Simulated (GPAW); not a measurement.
# Cu (Copper) (Fm-3m) in GPAW: notebook, part 3 of 3

GPAW 26.7.0. The steps go on from the part before.

### 5 Equation of state, LDA

Contents of run.py:

```python
from ase.eos import EquationOfState
from ase.io import Trajectory, read
from ase.units import GPa
from gpaw import GPAW, PW, setup_paths

setup_paths.insert(0, '.')

atoms = read('Cu.cif')

traj = Trajectory('eos.traj', 'w')
volumes, energies = [], []
for x in [0.94, 0.96, 0.98, 1.0, 1.02, 1.04, 1.06]:
    a = atoms.copy()
    a.set_cell(atoms.cell * x**(1 / 3), scale_atoms=True)
    calc = GPAW(mode=PW(600),
                xc='LDA',
                kpts={'size': (13, 13, 13), 'gamma': True},
                occupations={'name': 'fermi-dirac', 'width': 0.05},
                nbands=14,
                convergence={'density': 1e-05, 'energy': 1e-05},
                maxiter=150,
                txt=f'eos-{x:.2f}.txt')
    a.calc = calc
    energies.append(a.get_potential_energy(force_consistent=True))
    volumes.append(a.get_volume())
    p = -a.get_stress()[:3].mean() / GPa
    calc.write(f'eos-{x:.2f}.gpw')
    traj.write(a)
    print(f'{x:.2f} {volumes[-1]:10.4f} A^3 {energies[-1]:14.6f} eV {p:9.3f} GPa', flush=True)

v0, e0, B = EquationOfState(volumes, energies, eos='birchmurnaghan').fit()
print(f'V0 = {v0:.4f} A^3, E0 = {e0:.6f} eV, B0 = {B / GPa:.2f} GPa')
```

Contents of Cu.cif:

```cif
data_Cu
_cell_length_a 2.55619101
_cell_length_b 2.55619101
_cell_length_c 2.55619101
_cell_angle_alpha 60.00000000
_cell_angle_beta 60.00000000
_cell_angle_gamma 60.00000000
_space_group_name_H-M_alt 'P1'
_space_group_name_Hall 'P 1'
_space_group_IT_number 1
loop_
_space_group_symop_operation_xyz
'x,y,z'
loop_
_atom_site_label
_atom_site_type_symbol
_atom_site_symmetry_multiplicity
_atom_site_Wyckoff_symbol
_atom_site_fract_x
_atom_site_fract_y
_atom_site_fract_z
_atom_site_occupancy
Cu1 Cu 1 a 0.0000000000 0.0000000000 0.0000000000 1
```

Potentials or basis: PAW data sets generated in the run's folder for this functional, pw.

On the command line:

```sh
> gpaw-setup -f LDA Cu
> OMP_NUM_THREADS=1 python run.py
```

Standard output:

```text
__  _  _
 | _ |_)|_||  |
 |__||  | ||/\| - 26.7.0

Input parameters:
  mode=PW(ecut=600.0),
  convergence={'density': 1e-05, 'energy': 1e-05},
  kpts=MonkhorstPack(size=(13, 13, 13), gamma=True),
  maxiter=150,
  nbands=14,
  occupations=Occupations(name='fermi-dirac', width=0.05),
  xc=XC(name='LDA')

Diagonalizing LCAO Hamiltonian
Converting LCAO to pw mode

       Cu

Atoms  # Å, Bohr magnetons
|   | symbol |        x |        y |        z |    initial magnetic moments |
|---|--------|----------|----------|----------|-----------------------------|
| 0 |     Cu | 0.000000 | 0.000000 | 0.000000 | ( 0.0000,  0.0000,  0.0000) |

Unit cell  # Å
| periodic |        x |        y |        z |  lengths |    angles |
|----------|----------|----------|----------|----------|-----------|
|      yes | 2.504009 | 0.000000 | 0.000000 | 2.504009 | 60.000000 |
|      yes | 1.252005 | 2.168536 | 0.000000 | 2.504009 | 60.000000 |
|      yes | 1.252005 | 0.722845 | 2.044515 | 2.504009 | 60.000000 |

[... 171 lines left out ...]
|iter:   9| |   -4.669278c| -7.63c| -4.75 |
|iter:  10| |   -4.669278c| -8.49c| -5.36c|

Converged in 10 steps
Energy contributions relative to reference atoms: (reference = -44951.097053)

Energy contributions:
  Kinetic:         -10.786916
  Coulomb:           8.488142
  Zero:              0.013437
  External:          0.000000
  Xc:               -2.382614
  Entropy:          -0.002653
  Spinorbit:         0.000000
  ----------------------------
  Free energy:      -4.670604
  Extrapolated:     -4.669278

dipole moment: (-10.999794, -6.350734, -4.490647)  # |e|*Ang

Fermi level: 8.613
Eigenvalues  # (at kpt = [0.000, 0.000, 0.000])
| band index |      eig [eV] | occ [0-2] |
|------------|---------------|-----------|
|          0 |        -1.441 |     2.000 |
|          1 |         5.169 |     2.000 |
|          2 |         5.169 |     2.000 |
|          3 |         5.169 |     2.000 |
|          4 |         6.089 |     2.000 |
|          5 |         6.089 |     2.000 |
|          6 |        32.370 |     0.000 |
|          7 |        34.898 |     0.000 |
|          8 |        34.898 |     0.000 |
|          9 |        34.898 |     0.000 |
|         10 |        37.088 |     0.000 |
|         11 |        37.088 |     0.000 |
|         12 |        37.088 |     0.000 |
|         13 |        41.254 |     0.000 |

No gap
No difference between direct/indirect transitions

Stress tensor  # eV/Ang^3
|        x |        y |        z |
|----------|----------|----------|
| 0.013987 | 0.000000 | 0.000000 |
| 0.000000 | 0.013987 | 0.000000 |
| 0.000000 | 0.000000 | 0.013987 |

# Writing to eos-0.94.gpw (mode='')
```

stdout:

```text
0.94    11.1018 A^3      -4.670604 eV    -2.241 GPa
0.96    11.3380 A^3      -4.665087 eV    -5.761 GPa
0.98    11.5742 A^3      -4.654676 eV    -8.843 GPa
1.00    11.8104 A^3      -4.639978 eV   -11.541 GPa
1.02    12.0466 A^3      -4.621559 eV   -13.908 GPa
1.04    12.2828 A^3      -4.599864 eV   -15.976 GPa
1.06    12.5190 A^3      -4.575305 eV   -17.779 GPa
<dir> UserWarning: The minimum volume of your fit is not in your volumes.  You may not have a minimum in your dataset!
  warnings.warn(
V0 = 10.9845 A^3, E0 = -4.671323 eV, B0 = 187.61 GPa
```

eos-0.96.txt:

```text
SCF iterations
|iter     | |      energy | eigst |  dens |
|---------|-|-------------|-------|-------|
|iter:   1| |   -5.736408 | -0.39 |       |
|iter:   2| |   -5.326766 | -2.74 | -0.88 |
|iter:   3| |   -4.687746 | -1.65 | -0.98 |
|iter:   4| |   -4.673807 | -4.06 | -1.82 |
|iter:   5| |   -4.663750 | -3.78 | -1.97 |
[... 37 lines left out ...]
|         10 |        36.448 |     0.000 |
|         11 |        36.448 |     0.000 |
|         12 |        36.448 |     0.000 |
|         13 |        40.606 |     0.000 |

No gap
No difference between direct/indirect transitions

Stress tensor  # eV/Ang^3
|         x |         y |         z |
|-----------|-----------|-----------|
|  0.035956 | -0.000000 |  0.000000 |
| -0.000000 |  0.035956 | -0.000000 |
| -0.000000 | -0.000000 |  0.035956 |

# Writing to eos-0.96.gpw (mode='')
```

Wall time 56 s (1 thread of Arm Neoverse V2, shared host); peak memory 0.16 GiB.

What came out:

* Equilibrium volume: 10.98 Å³/atom (rough: see the caveat)
* Bulk modulus: 188 GPa (rough)

Energy against volume, from the lowest point:
```csv
volume (Å³/atom),energy (meV/atom)
11.102,0.00
11.338,5.52
11.574,15.93
11.810,30.63
12.047,49.05
12.283,70.74
12.519,95.30
```

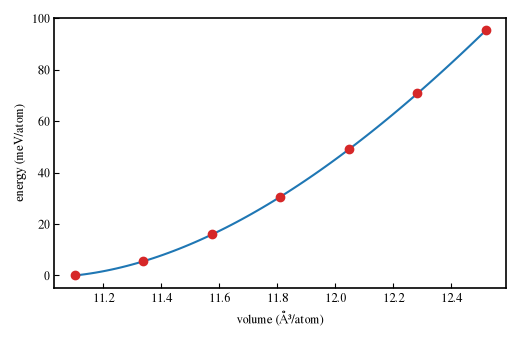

The points and the Birch-Murnaghan fit.

Caveat: the fit and the pressures disagree, or the minimum lies at the end of the range.

### 6 Equation of state, BLYP+D3

run.py, as its differences from that of step 5:

```diff
@@ -1,4 +1,7 @@
+from ase.calculators.mixing import SumCalculator
 from ase.eos import EquationOfState
-from ase.io import Trajectory, read
+from ase.io import Trajectory
+from ase.spacegroup import crystal
 from ase.units import GPa
+from dftd3.ase import DFTD3
 from gpaw import GPAW, PW, setup_paths
@@ -7,3 +10,8 @@
 
-atoms = read('Cu.cif')
+# Cu 4a
+atoms = crystal(['Cu'],
+                basis=[[0.0, 0.0, 0.0]],
+                spacegroup=225, setting=1,  # Fm-3m
+                cellpar=[3.615, 3.615, 3.615, 90.0, 90.0, 90.0],
+                primitive_cell=True)
 
@@ -15,3 +23,3 @@
     calc = GPAW(mode=PW(600),
-                xc='LDA',
+                xc='BLYP',
                 kpts={'size': (13, 13, 13), 'gamma': True},
@@ -20,6 +28,7 @@
                 convergence={'density': 1e-05, 'energy': 1e-05},
+                eigensolver='davidson',
                 maxiter=150,
                 txt=f'eos-{x:.2f}.txt')
-    a.calc = calc
-    energies.append(a.get_potential_energy(force_consistent=True))
+    a.calc = SumCalculator([calc, DFTD3(method='blyp', damping='d3zero')])
+    energies.append(a.get_potential_energy())
     volumes.append(a.get_volume())
```

Potentials or basis: PAW data sets generated in the run's folder for this functional, pw.

On the command line:

```sh
> gpaw-setup -f BLYP Cu
> OMP_NUM_THREADS=1 python run.py
```

Standard output:

```text
__  _  _
 | _ |_)|_||  |
 |__||  | ||/\| - 26.7.0

Input parameters:
  mode=PW(ecut=600.0),
  convergence={'density': 1e-05, 'energy': 1e-05},
  eigensolver=Davidson(niter=2),
  kpts=MonkhorstPack(size=(13, 13, 13), gamma=True),
  maxiter=150,
  nbands=14,
  occupations=Occupations(name='fermi-dirac', width=0.05),
  xc=XC(name='BLYP')

Diagonalizing LCAO Hamiltonian
Converting LCAO to pw mode

       Cu

Atoms  # Å, Bohr magnetons
|   | symbol |        x |        y |        z |    initial magnetic moments |
|---|--------|----------|----------|----------|-----------------------------|
| 0 |     Cu | 0.000000 | 0.000000 | 0.000000 | ( 0.0000,  0.0000,  0.0000) |

Unit cell  # Å
| periodic |        x |        y |        z |  lengths |    angles |
|----------|----------|----------|----------|----------|-----------|
|      yes | 0.000000 | 1.770602 | 1.770602 | 2.504009 | 60.000000 |
|      yes | 1.770602 | 0.000000 | 1.770602 | 2.504009 | 60.000000 |
|      yes | 1.770602 | 1.770602 | 0.000000 | 2.504009 | 60.000000 |

Number of symmetries: 48
Symmetry operations  # r_c * U_cc + t_c -> r_c
|    | kind |            matrix            |
|----|------|------------------------------|
|  0 |  σ   |  1, 0, 0,  1, 0,-1,  1,-1, 0 |
|  1 |  C2  |  1, 0, 0,  1,-1, 0,  1, 0,-1 |
|  2 |  E   |  1, 0, 0,  0, 1, 0,  0, 0, 1 |
|  3 |  σ   |  1, 0, 0,  0, 0, 1,  0, 1, 0 |
|  4 |  C4  |  1, 0,-1,  1, 0, 0,  1,-1, 0 |
|  5 |  S6  |  1, 0,-1,  1,-1, 0,  1, 0, 0 |
|  6 |  σ   |  1, 0,-1,  0, 1,-1,  0, 0,-1 |
|  7 |  C3  |  1, 0,-1,  0, 0,-1,  0, 1,-1 |
|  8 |  S6  |  1,-1, 0,  1, 0, 0,  1, 0,-1 |
|  9 |  C4  |  1,-1, 0,  1, 0,-1,  1, 0, 0 |
[... 140 lines left out ...]
convergence criteria:
- Maximum integral of absolute [dens]ity change: 1e-05 electrons / valence electron
- Maximum [total energy] change in last 3 cyles: 1e-05 eV / valence electron
- Maximum integral of absolute [eigenst]ate change: 4e-08 eV^2 / valence electron
maximum number of iterations: 150

SCF iterations
|iter     | |      energy | eigst |  dens |
|---------|-|-------------|-------|-------|
|iter:   1| |   -3.610274 | -0.42 |       |
|iter:   2| |   -3.326335 | -2.45 | -0.95 |
|iter:   3| |   -2.849798 | -1.71 | -1.05 |
|iter:   4| |   -2.835678 | -4.26 | -1.90 |
|iter:   5| |   -2.825922 | -3.72 | -2.00 |
|iter:   6| |   -2.825908 | -4.81 | -3.35 |
|iter:   7| |   -2.825910c| -5.63 | -3.59 |
|iter:   8| |   -2.825908c| -6.85 | -3.80 |
|iter:   9| |   -2.825908c| -8.10c| -5.40c|

Converged in 9 steps
Energy contributions relative to reference atoms: (reference = -45031.247701)

Energy contributions:
  Kinetic:          -2.514607
  Coulomb:           1.211695
  Zero:             -0.017285
  External:          0.000000
  Xc:               -1.504441
  Entropy:          -0.002539
  Spinorbit:         0.000000
  ----------------------------
  Free energy:      -2.827177
  Extrapolated:     -2.825908

dipole moment: (-7.739770, -7.739770, -7.739770)  # |e|*Ang

Fermi level: 9.583
Eigenvalues  # (at kpt = [0.000, 0.000, 0.000])
| band index |      eig [eV] | occ [0-2] |
|------------|---------------|-----------|
|          0 |        -0.417 |     2.000 |
|          1 |         6.053 |     2.000 |
|          2 |         6.053 |     2.000 |
|          3 |         6.053 |     2.000 |
|          4 |         6.953 |     2.000 |
|          5 |         6.953 |     2.000 |
|          6 |        33.470 |     0.000 |
|          7 |        35.847 |     0.000 |
|          8 |        35.847 |     0.000 |
|          9 |        35.847 |     0.000 |
|         10 |        38.163 |     0.000 |
|         11 |        38.163 |     0.000 |
|         12 |        38.163 |     0.000 |
|         13 |        42.553 |     0.000 |

No gap
No difference between direct/indirect transitions

Stress tensor  # eV/Ang^3
|         x |         y |         z |
|-----------|-----------|-----------|
| -0.136935 |  0.000000 |  0.000000 |
|  0.000000 | -0.136935 | -0.000000 |
|  0.000000 | -0.000000 | -0.136935 |

# Writing to eos-0.94.gpw (mode='')
```

stdout:

```text
0.94    11.1018 A^3      -3.871508 eV     1.783 GPa
0.96    11.3380 A^3      -3.872015 eV    -1.710 GPa
0.98    11.5742 A^3      -3.867637 eV    -4.777 GPa
1.00    11.8104 A^3      -3.858985 eV    -7.473 GPa
1.02    12.0466 A^3      -3.846596 eV    -9.847 GPa
1.04    12.2828 A^3      -3.830915 eV   -11.929 GPa
1.06    12.5190 A^3      -3.812340 eV   -13.750 GPa
V0 = 11.2414 A^3, E0 = -3.872430 eV, B0 = 165.54 GPa
```

eos-0.96.txt:

```text
SCF iterations
|iter     | |      energy | eigst |  dens |
|---------|-|-------------|-------|-------|
|iter:   1| |   -3.630358 | -0.44 |       |
|iter:   2| |   -3.345851 | -2.47 | -0.95 |
|iter:   3| |   -2.878231 | -1.70 | -1.05 |
|iter:   4| |   -2.864893 | -4.29 | -1.89 |
|iter:   5| |   -2.855461 | -3.75 | -2.00 |
[... 36 lines left out ...]
|         10 |        37.517 |     0.000 |
|         11 |        37.517 |     0.000 |
|         12 |        37.517 |     0.000 |
|         13 |        41.905 |     0.000 |

No gap
No difference between direct/indirect transitions

Stress tensor  # eV/Ang^3
|         x |         y |         z |
|-----------|-----------|-----------|
| -0.109331 |  0.000000 |  0.000000 |
|  0.000000 | -0.109331 |  0.000000 |
|  0.000000 |  0.000000 | -0.109331 |

# Writing to eos-0.96.gpw (mode='')
```

Run time: 44 s. Hardware: 1 thread of Arm Neoverse V2, shared host; peak memory 0.17 GiB.

What came out:

```
Equilibrium volume                      : 11.24 Å³/atom
Bulk modulus                            : 165 GPa
Pressure derivative of the bulk modulus : 5.2
```

Energy against volume, from the lowest point:
```tsv
volume (Å³/atom)	energy (meV/atom)
11.102	0.51
11.338	0.00
11.574	4.37
11.810	13.01
12.047	25.39
12.283	41.05
12.519	59.60
```

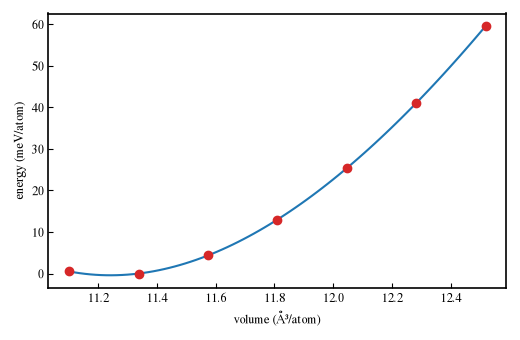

E(V) and its fit.

### 7 The runs side by side

```tsv
task	level	potentials or basis	k mesh	cutoff (eV)	hybrids on these orbitals	eigensolver	mesh quality	V0 (Å³/atom)	B0 (GPa)
equation of state	PBEint	PAW data sets generated in the run's folder for this functional, pw	13 × 13 × 13	600	-	-	not flagged	11.65	155
equation of state	BP86+D3	PAW data sets generated in the run's folder for this functional, pw	13 × 13 × 13	600	-	-	not flagged	-	-
one-shot levels on a semilocal density	LDA	the program's PAW data sets (release 1.2.1) made for this functional, pw	8 × 8 × 8	500	["HSE06", "PBE0", "EXX"]	-	coarse	-	-
equation of state	LDA	PAW data sets generated in the run's folder for this functional, pw	13 × 13 × 13	600	-	-	not flagged	-	-
equation of state	BLYP+D3	PAW data sets generated in the run's folder for this functional, pw	13 × 13 × 13	600	-	davidson	not flagged	11.24	165
```

Alike in all rows: no spin polarisation; cell as given; smearing fermi-dirac 0.05 eV.

Caveats: some runs use coarse meshes; the fit and the pressures disagree, or the minimum lies at the end of the range (some runs); the cutoff is short for stress and forces, so pressures can be off by a GPa or more (some runs); one-shot exact exchange on a metal's smeared states is rough (some runs).

Total energies depend on the potentials used, so only differences within one code and one set of settings carry meaning.
